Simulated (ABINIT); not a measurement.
**Run report: YbSe, geometry relaxation (part 1 of 4)**

System: YbSe (Fm-3m, 2 atoms in the cell).
Method: Kohn-Sham DFT of a periodic cell, LDA, JTH PAW LDA v2.0, spin-polarised (ABINIT 10.8.3).

The structure derives from an entry of the Crystallography Open Database.

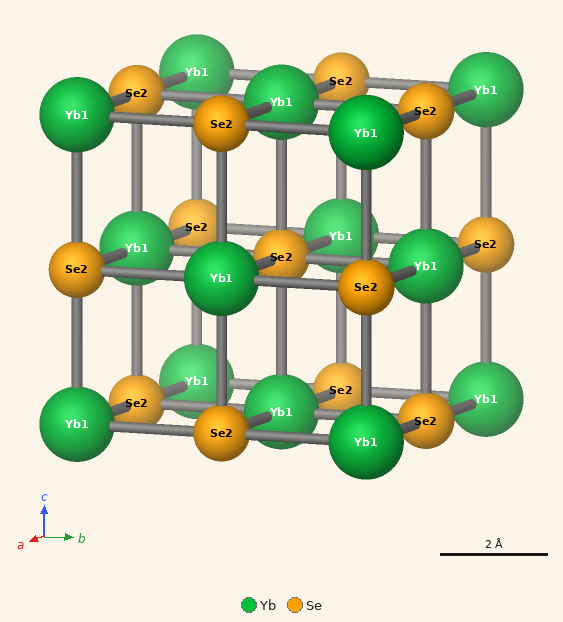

The structure as given in the input (ball-and-stick view of the cell 4 times as large as that of the calculation, set on its symmetry axes, seen slightly off an axis; atoms are numbered from 1 in the order of the input). An atom can appear more than once, as a periodic image. Near neighbours in the periodic cell (some may lie outside the picture): Yb has 6 Se at 2.93 Å; Se has 6 Yb at 2.93 Å.

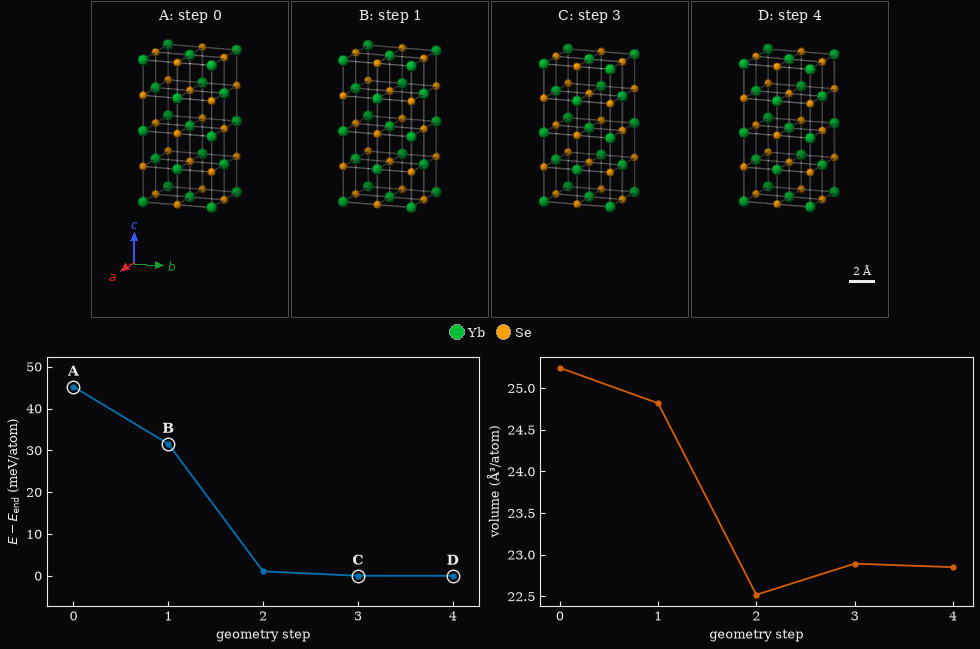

Frames of the relaxation (ball-and-stick view of the cell 4 times as large as that of the calculation, set on its symmetry axes, repeated 1 × 1 × 2, seen at an oblique angle) above the curves, on which the letters mark them (steps are counted from 0).

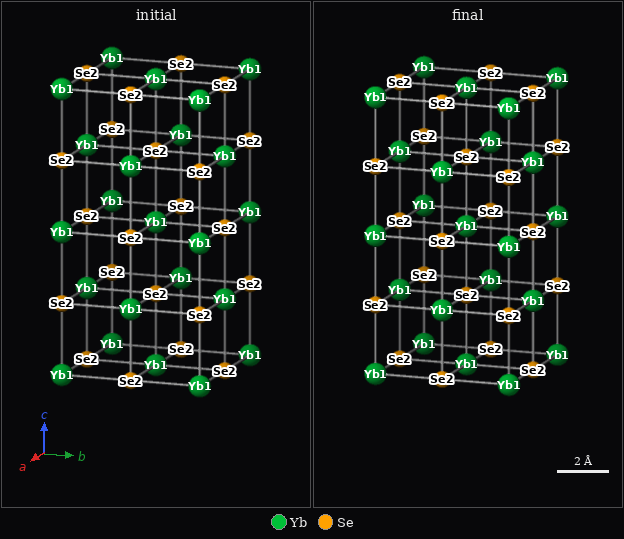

Before (left) and after (right) the relaxation, at one scale (ball-and-stick view of the cell 4 times as large as that of the calculation, set on its symmetry axes, repeated 1 × 1 × 2, seen at an oblique angle). The atoms keep their places relative to the cell (all moves are under 0.005 Å). The volume changes by −9.5 %, with a = b = c 5.867 → 5.675 Å (−3.3 %). Among the contacts that change: Yb1–Se2 2.933 → 2.838 Å. The space group stays Fm-3m (No. 225). The energy falls by 45.2 meV per atom in 4 geometry steps. All forces vanish by symmetry, so only the cell relaxes. (Atoms are counted from 1 in the order of the input.)

The input that produced these results follows, with the program's output.

## Input
```
# Pseudopotentials
pp_dirpath "./"
pseudos "Yb.LDA_PW-JTH.xml, Se.LDA_PW-JTH.xml"

# Structure
acell 4.1485954852 4.1485954852 4.1485954852 Angstrom
rprim
     0.0000000000     0.7071067812     0.7071067812
     0.7071067812     0.0000000000     0.7071067812
     0.7071067812     0.7071067812     0.0000000000
ntypat 2
znucl 70 34
natom 2
typat 1 2
chkprim 0
chksymtnons 0
tolsym 1.0e-6
xred
            0.0            0.0            0.0
            1/2            1/2            1/2

# Plane-wave basis
ecut 544.227725 eV
pawecutdg 40.0
ecutsm 0.5

# k points
kptopt 1
ngkpt 6 6 6
nshiftk 1
shiftk 0.0 0.0 0.0

# Exchange and correlation
ixc 7

# Bands and occupations
nband 23
occopt 3
tsmear 0.00183747

# Spin
nsppol 2
spinat
     0.0000000000     0.0000000000     1.0000000000
     0.0000000000     0.0000000000     0.0000000000

# SCF cycle
nstep 80
tolvrs 1.0e-10

# Output
iomode 3
prteig 0
prtebands 0
prtwf 0
prtden 0

# Relaxation
ionmov 2
optcell 2
ntime 50
tolmxf 2.0e-5
dilatmx 1.08
```

Launched with:
```bash
mpirun --bind-to none -np 4 abinit run.abi > log 2>&1
```

## Output
```
.Version 10.8.3 of ABINIT
 Symmetries : space group Fm -3 m (#225); Bravais cF (face-center cubic)
================================================================================
 Values of the parameters that define the memory need of the present run
     intxc =       0    ionmov =       2      iscf =      17    lmnmax =      32
     lnmax =       8     mgfft =      36  mpssoang =       4    mqgrid =    3001
     natom =       2  nloc_mem =       2    nspden =       2   nspinor =       1
    nsppol =       2      nsym =      48    n1xccc =       1    ntypat =       2
    occopt =       3   xclevel =       1
       mpw =        1853          nfft =       46656          nkpt =          16
Pmy_natom=         1
 PAW method is used; the additional fine FFT grid is defined by:
   mgfftf=        50    nfftf =    125000
================================================================================
================================================================================

--------------------------------------------------------------------------------
------------- Echo of variables that govern the present computation ------------
--------------------------------------------------------------------------------
 -outvars: echo values of preprocessed input variables --------
            acell      7.8397092742E+00  7.8397092742E+00  7.8397092742E+00 Bohr
              amu      1.73040000E+02  7.89600000E+01
          chkprim           0
      chksymtnons           0
          dilatmx      1.08000000E+00
             ecut      2.00000000E+01 Hartree
           ecutsm      5.00000000E-01 Hartree
           ionmov           2
              ixc           7
         kptrlatt        6    0    0      0    6    0      0    0    6
          kptrlen      4.70382556E+01
            natom           2
            nband          23
            ngfft          36      36      36
          ngfftdg          50      50      50
             nkpt          16
           nspden           2
           nsppol           2
            nstep          80
             nsym          48
            ntime          50
           ntypat           2
           occopt           3
          optcell           2
        pawecutdg      4.00000000E+01 Hartree
           prtden           0
        prtebands           0
           prteig           0
            prtwf           0
            rprim      0.0000000000E+00  7.0710678120E-01  7.0710678120E-01
                       7.0710678120E-01  0.0000000000E+00  7.0710678120E-01
                       7.0710678120E-01  7.0710678120E-01  0.0000000000E+00
          spgroup         225
           spinat      0.0000000000E+00  0.0000000000E+00  1.0000000000E+00
                       0.0000000000E+00  0.0000000000E+00  0.0000000000E+00
           tolmxf      2.00000000E-05
           tolsym      1.00000000E-06
           tolvrs      1.00000000E-10
           tsmear      1.83747000E-03 Hartree
            typat      1  2
           useylm           1
           xangst      0.0000000000E+00  0.0000000000E+00  0.0000000000E+00
                       2.9335000000E+00  2.9335000000E+00  2.9335000000E+00
            xcart      0.0000000000E+00  0.0000000000E+00  0.0000000000E+00
                       5.5435115904E+00  5.5435115904E+00  5.5435115904E+00
             xred      0.0000000000E+00  0.0000000000E+00  0.0000000000E+00
                       5.0000000000E-01  5.0000000000E-01  5.0000000000E-01
            znucl       70.00000   34.00000

================================================================================

 chkinp: Checking input parameters for consistency.

================================================================================
== DATASET  1 ==================================================================

--- !DatasetInfo
iteration_state: {dtset: 1, }
dimensions: {natom: 2, nkpt: 16, mband: 23, nsppol: 2, nspinor: 1, nspden: 2, mpw: 1853, }
cutoff_energies: {ecut:  20.0, pawecutdg:  40.0, }
electrons: {nelect:   3.00000000E+01, charge:   0.00000000E+00, occopt:   3.00000000E+00, tsmear:   1.83747000E-03, }
meta: {optdriver: 0, ionmov: 2, optcell: 2, iscf: 17, paral_kgb: 0, }
...

 Exchange-correlation functional for the present dataset will be:
  LDA: Perdew-Wang 92 LSD fit to Ceperley-Alder data - ixc=7
  J.P.Perdew and Y.Wang, PRB 45, 13244 (1992)

 Real(R)+Recip(G) space primitive vectors, cartesian coordinates (Bohr,Bohr^-1):
 R(1)=  0.0000000  5.5435116  5.5435116  G(1)= -0.0901955  0.0901955  0.0901955
 R(2)=  5.5435116  0.0000000  5.5435116  G(2)=  0.0901955 -0.0901955  0.0901955
 R(3)=  5.5435116  5.5435116  0.0000000  G(3)=  0.0901955  0.0901955 -0.0901955
 Unit cell volume ucvol=  3.4071000E+02 bohr^3
 Angles (23,13,12)=  6.00000000E+01  6.00000000E+01  6.00000000E+01 degrees

 Coarse grid specifications (used for wave-functions):

 getcut: wavevector=  0.0000  0.0000  0.0000  ngfft=  36  36  36
         ecut(hartree)=     23.328   => boxcut(ratio)=   2.11202

 Fine grid specifications (used for densities):

 getcut: wavevector=  0.0000  0.0000  0.0000  ngfft=  50  50  50
         ecut(hartree)=     46.656   => boxcut(ratio)=   2.07503

--- Pseudopotential description ------------------------------------------------
- pspini: atom type   1  psp file is ./Yb.LDA_PW-JTH.xml
 Pseudopotential format is: paw10
 basis_size (lnmax)=  8 (lmn_size= 32), orbitals=   0   0   1   1   2   2   3   3
 Spheres core radius: rc_sph= 2.50225171
 Shapefunction is SIN type: shapef(r)=[sin(pi*r/rshp)/(pi*r/rshp)]**2
 Radius for shape functions =  2.30948513
 Compensation charge density is not taken into account in XC energy/potential

- pspini: atom type   2  psp file is ./Se.LDA_PW-JTH.xml
 Pseudopotential format is: paw10
 basis_size (lnmax)=  4 (lmn_size=  8), orbitals=   0   0   1   1
 Spheres core radius: rc_sph= 2.21132333
 Shapefunction is BESSEL type: shapef(r,l)=aa(1,l)*jl(q(1,l)*r)+aa(2,l)*jl(q(2,l)*r)
 Radius for shape functions =  2.00656599
 Compensation charge density is not taken into account in XC energy/potential

   3.73299878E+03                                ecore*ucvol(ha*bohr**3)
--------------------------------------------------------------------------------

================================================================================

=== [ionmov= 2] Broyden-Fletcher-Goldfarb-Shanno method (forces)
================================================================================

--- Iteration: ( 1/50) Internal Cycle: (1/1)
--------------------------------------------------------------------------------

---SELF-CONSISTENT-FIELD CONVERGENCE--------------------------------------------

--- !BeginCycle
iteration_state: {dtset: 1, itime: 1, icycle: 1, }
solver: {iscf: 17, nstep: 80, nline: 4, wfoptalg: 10, }
tolerances: {tolvrs: 1.00E-10, }
...

     iter   Etot(hartree)      deltaE(h)  residm     nres2   difmagsph maxmagsph
 ETOT  1  -256.49495698087    -2.565E+02 1.100E+01 4.222E+02 6.008E-01 6.008E-01
 ETOT  2  -263.10464644932    -6.610E+00 2.261E-01 7.952E+02 3.889E-01 2.119E-01
 ETOT  3  -259.08840707635     4.016E+00 1.651E-01 1.868E+02 2.024E-01 1.172E-02
 ETOT  4  -258.73486173132     3.535E-01 2.163E-02 8.877E+01 4.376E-03 1.387E-02
 ETOT  5  -258.62591262882     1.089E-01 8.564E-02 7.309E+01 1.529E-03 1.324E-02
 ETOT  6  -258.27977557825     3.461E-01 2.376E-01 2.832E+01 3.648E-03 9.777E-03
 ETOT  7  -258.16458714511     1.152E-01 5.922E-01 6.398E+00 3.137E-03 9.446E-03
 ETOT  8  -258.44992718773    -2.853E-01 9.586E-01 4.837E+02 3.317E-01 3.223E-01
 ETOT  9  -258.43651234522     1.341E-02 8.581E-02 4.698E+02 3.704E-01 4.809E-02
 ETOT 10  -258.18768248352     2.488E-01 1.679E-01 3.756E+01 2.036E-01 2.517E-01
 ETOT 11  -258.35477927332    -1.671E-01 1.119E-01 3.099E+02 4.153E-02 2.932E-01
 ETOT 12  -258.15270690052     2.021E-01 4.028E-01 5.916E-01 2.400E-01 5.318E-02
 ETOT 13  -258.16629784299    -1.359E-02 3.623E-02 1.026E+01 9.773E-02 1.509E-01
 ETOT 14  -258.15838837838     7.909E-03 5.739E-03 2.356E+00 6.550E-02 8.540E-02
 ETOT 15  -258.15983711623    -1.449E-03 3.853E-03 2.992E+00 1.404E-02 9.945E-02
 ETOT 16  -258.15909285552     7.443E-04 5.036E-04 2.261E+00 3.651E-03 9.580E-02
 ETOT 17  -258.15778900866     1.304E-03 1.308E-03 1.230E+00 1.150E-02 8.430E-02
 ETOT 18  -258.15788331704    -9.431E-05 8.294E-04 1.260E+00 1.368E-03 8.566E-02
 ETOT 19  -258.15683744025     1.046E-03 1.579E-03 6.060E-01 1.101E-02 7.466E-02
 ETOT 20  -258.15672055358     1.169E-04 1.605E-02 3.609E-01 4.346E-02 3.120E-02
 ETOT 21  -258.15942461405    -2.704E-03 2.027E-03 9.026E-01 1.506E-02 1.614E-02
 ETOT 22  -258.15805674153     1.368E-03 9.179E-04 5.819E-01 2.207E-03 1.834E-02
 ETOT 23  -258.15711633219     9.404E-04 8.174E-04 5.164E-01 2.526E-03 2.087E-02
 ETOT 24  -258.15617861313     9.377E-04 9.354E-04 2.193E-01 8.833E-03 2.970E-02
 ETOT 25  -258.15613609572     4.252E-05 1.964E-04 1.803E-01 2.313E-03 2.739E-02
 ETOT 26  -258.15654429795    -4.082E-04 5.419E-03 3.011E-01 1.306E-02 1.434E-02
 ETOT 27  -258.15582550221     7.188E-04 4.482E-03 1.279E-02 3.440E-02 2.007E-02
 ETOT 28  -258.15582855956    -3.057E-06 1.518E-04 1.171E-03 1.564E-02 4.428E-03
 ETOT 29  -258.15583580087    -7.241E-06 8.815E-05 1.726E-04 2.860E-03 1.568E-03
 ETOT 30  -258.15583600507    -2.042E-07 4.510E-05 9.809E-05 2.255E-03 6.874E-04
 ETOT 31  -258.15583601405    -8.984E-09 5.094E-05 4.716E-05 1.203E-04 8.076E-04
 ETOT 32  -258.15583597538     3.867E-08 2.605E-05 9.831E-07 6.594E-04 1.482E-04
 ETOT 33  -258.15583598499    -9.612E-09 2.737E-05 2.648E-07 1.754E-04 2.715E-05
 ETOT 34  -258.15583598635    -1.359E-09 2.520E-05 5.729E-07 1.026E-05 1.689E-05
 ETOT 35  -258.15583598546     8.960E-10 2.311E-05 8.279E-09 5.263E-06 2.059E-05
 ETOT 36  -258.15583598557    -1.120E-10 1.621E-05 1.962E-08 1.299E-05 7.608E-06
 ETOT 37  -258.15583598555     1.972E-11 1.633E-05 8.640E-10 6.560E-06 2.057E-06
 ETOT 38  -258.15583598556    -1.421E-11 1.004E-05 1.836E-10 1.661E-06 3.964E-07
 ETOT 39  -258.15583598556    -7.958E-13 1.169E-05 8.805E-11 9.198E-07 5.675E-07

 At SCF step   39       nres2   =  8.80E-11 < tolvrs=  1.00E-10 =>converged.

 Cartesian components of stress tensor (hartree/bohr^3)
  sigma(1 1)=  1.87835319E-04  sigma(3 2)=  0.00000000E+00
  sigma(2 2)=  1.87835319E-04  sigma(3 1)=  0.00000000E+00
  sigma(3 3)=  1.87835319E-04  sigma(2 1)=  0.00000000E+00

--- !ResultsGS
iteration_state: {dtset: 1, itime: 1, icycle: 1, }
comment   : Summary of ground state results
lattice_vectors:
- [  0.0000000,   5.5435116,   5.5435116, ]
- [  5.5435116,   0.0000000,   5.5435116, ]
- [  5.5435116,   5.5435116,   0.0000000, ]
lattice_lengths: [   7.83971,    7.83971,    7.83971, ]
lattice_angles: [ 60.000,  60.000,  60.000, ] # degrees, (23, 13, 12)
lattice_volume:   3.4071000E+02
convergence: {deltae: -7.958E-13, res2:  8.805E-11, residm:  1.169E-05, diffor: null, }
etotal    :  -2.58155836E+02
entropy   :   0.00000000E+00
fermie    :   1.02352196E-01
cartesian_stress_tensor: # hartree/bohr^3
- [  1.87835319E-04,   0.00000000E+00,   0.00000000E+00, ]
- [  0.00000000E+00,   1.87835319E-04,   0.00000000E+00, ]
- [  0.00000000E+00,   0.00000000E+00,   1.87835319E-04, ]
pressure_GPa:  -5.5263E+00
xred      :
- [  0.0000E+00,   0.0000E+00,   0.0000E+00, Yb]
- [  5.0000E-01,   5.0000E-01,   5.0000E-01, Se]
cartesian_forces: # hartree/bohr
- [ -0.00000000E+00,  -0.00000000E+00,  -0.00000000E+00, ]
- [ -0.00000000E+00,  -0.00000000E+00,  -0.00000000E+00, ]
force_length_stats: {min:   0.00000000E+00, max:   0.00000000E+00, mean:   0.00000000E+00, }
...

 Integrated electronic and magnetization densities in atomic spheres:
 ------------------------------------------------------------------------------------------------------------
 Radius=ratsph(iatom), smearing ratsm=  0.0000. Diff(up-dn)=approximate z local magnetic moment.
    Atom    Radius    up_density   dn_density  Total(up+dn)  Diff(up-dn)
    1 Yb   2.50225    10.927542    10.927541     21.855083     0.000001
    2 Se   2.21132     2.004750     2.004750      4.009501    -0.000000
 ------------------------------------------------------------------------------------------------------------
  Sum:                12.932292    12.932292     25.864584     0.000001
 Total magnetization (from the atomic spheres):                0.000001
 Total magnetization (exact up - dn):                          0.000001

---OUTPUT-----------------------------------------------------------------------
```

Time and hardware: the LDA cell relaxation behind this (2 atoms in its input) took 4 min on 4 MPI ranks of Intel Xeon Platinum 8259CL (Skylake/Cascade Lake). The host was shared with other jobs.
